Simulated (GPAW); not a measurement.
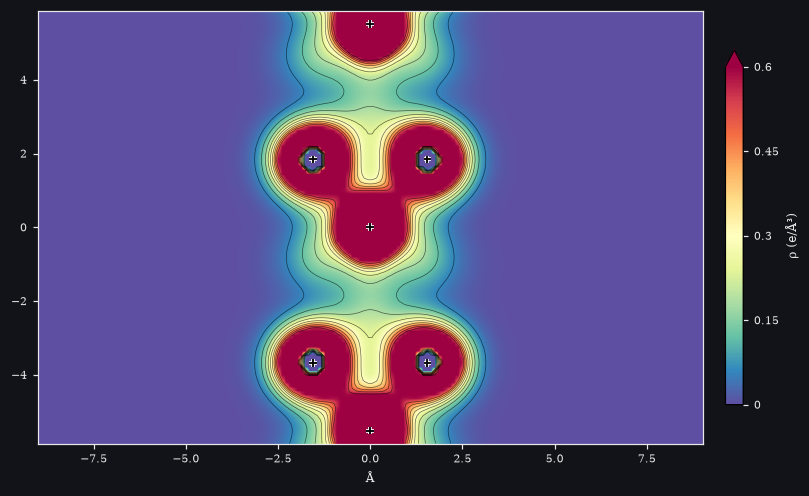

The valence electron density on a plane through atoms (crosses mark nuclei in the plane).

These are results of Kohn-Sham DFT of a periodic cell, PBEsol, PAW data sets made by gpaw-setup for the functional (GPAW 26.7.0), not measurements.

Candidates:
A. TaAs, a = 3.44 Å, b = 3.44 Å, c = 11.74 Å, α = 90.00°, β = 90.00°, γ = 90.00°. Space group I4₁md; a cell that goes back to a database of computed crystals (as listed there, or changed since), not necessarily the ambient phase; computed pressure about −3 GPa in this cell.
B. MoS$_{2}$, a = 3.18 Å, b = 3.18 Å, c = 17.33 Å, α = 90.00°, β = 90.00°, γ = 120.00°. Space group P-6m2; a cell that goes back to a database of computed crystals (as listed there, or changed since), not necessarily the ambient phase.
C. Ru, a = 2.71 Å, b = 2.71 Å, c = 4.28 Å, α = 90.00°, β = 90.00°, γ = 120.00°. Space group P6₃/mmc; computed pressure about −7 GPa in this cell.

> Which candidate gave the map?

Candidate B: MoS$_{2}$ on the (110) plane of the conventional cell, which holds Mo and S. Mo–S (2.41 Å): the density is about 0.6 e/Å³ at the midpoint.

Run times: 3 timed runs behind this (PBEsol single point; inputs of 2 to 4 atoms) took 37 s to 9.3 min of wall time each, on one thread of Arm Neoverse V1 or Arm Neoverse V2. The hosts were shared with other jobs.
